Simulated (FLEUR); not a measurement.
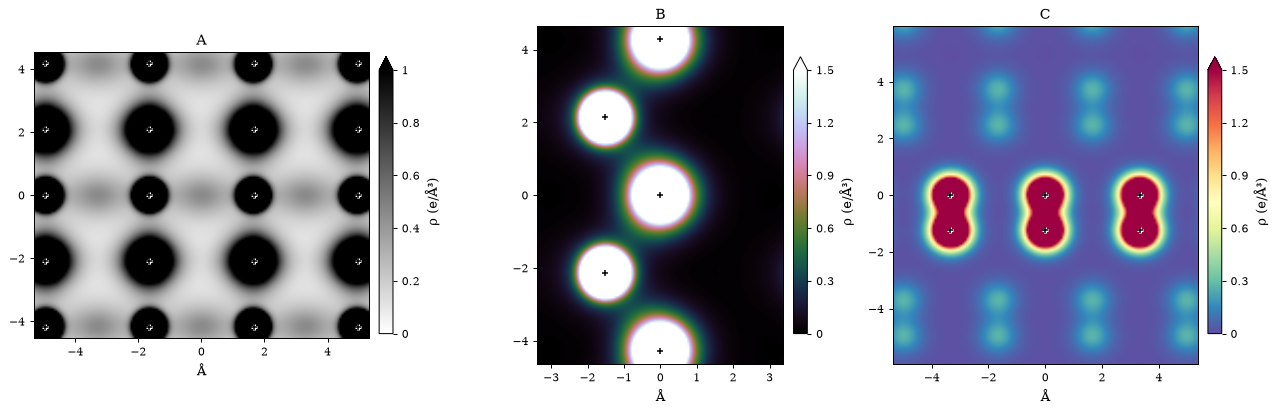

The total electron density of 3 systems, each on a plane through atoms (crosses mark nuclei in the plane).

Level of theory: FLEUR, Kohn-Sham DFT of a periodic cell, PBE, all-electron.

System 1: O, the (100) plane of the conventional cell. Space group R-3m; a cell that goes back to a database of computed crystals (as listed there, or changed since), not necessarily the ambient phase; not relaxed (largest force 0.3 eV/Å).

```yaml
crystal:
  lattice:
    - [3.34990, 0.00000, 0.00000]
    - [-1.67495, 2.90109, 0.00000]
    - [0.00000, 0.00000, 11.19600]
  atoms:
    - { symbol: O, position: [0.00000, 0.00000, 0.05461] }
    - { symbol: O, position: [0.66667, 0.33333, 0.38795] }
    - { symbol: O, position: [0.33333, 0.66667, 0.72128] }
    - { symbol: O, position: [0.66667, 0.33333, 0.27872] }
    - { symbol: O, position: [0.33333, 0.66667, 0.61205] }
    - { symbol: O, position: [0.00000, 0.00000, 0.94539] }
```

System 2: CuI, the (011) plane of the conventional cell. Space group F-43m.

```yaml
crystal:
  lattice:
    - [6.06300, 0.00000, 0.00000]
    - [0.00000, 0.00000, -6.06300]
    - [0.00000, 6.06300, 0.00000]
  atoms:
    - { symbol: I, position: [0.50000, 0.50000, 0.00000] }
    - { symbol: I, position: [0.00000, 0.50000, 0.50000] }
    - { symbol: I, position: [0.00000, 0.00000, 0.00000] }
    - { symbol: I, position: [0.50000, 0.00000, 0.50000] }
    - { symbol: Cu, position: [0.75000, 0.75000, 0.25000] }
    - { symbol: Cu, position: [0.25000, 0.75000, 0.75000] }
    - { symbol: Cu, position: [0.25000, 0.25000, 0.25000] }
    - { symbol: Cu, position: [0.75000, 0.25000, 0.75000] }
```

System 3: AlN, the (010) plane of the conventional cell. Space group P6₃/mmc; a cell that goes back to a database of computed crystals (as listed there, or changed since), not necessarily the ambient phase.

Q: Match each panel to its system.

A: Panel A is system 3, AlN: the plane holds Al and N. Al–N (2.09 Å): ρ at the midpoint is about 0.46 e/Å³. Panel B is system 2, CuI: the plane holds I and Cu. Cu–I (2.63 Å): ρ at the midpoint is about 0.41 e/Å³, with its minimum of 0.36 e/Å³ about 1.1 Å from Cu. Panel C is system 1, O: the plane holds O. O–O (1.22 Å): ρ at the midpoint is about 3.6 e/Å³.

Timing: 3 timed runs behind this (PBE single point; inputs of 2 to 4 atoms) took 57 s to 4.1 min of wall time each, on one thread of Intel Xeon 6975P-C (Granite Rapids) or Intel Xeon Platinum 8488C (Sapphire Rapids). Launch command of the longest: `inpgen -f crystal.txt -profile fastHighL; fleur_MPI`. The hosts were shared with other jobs.
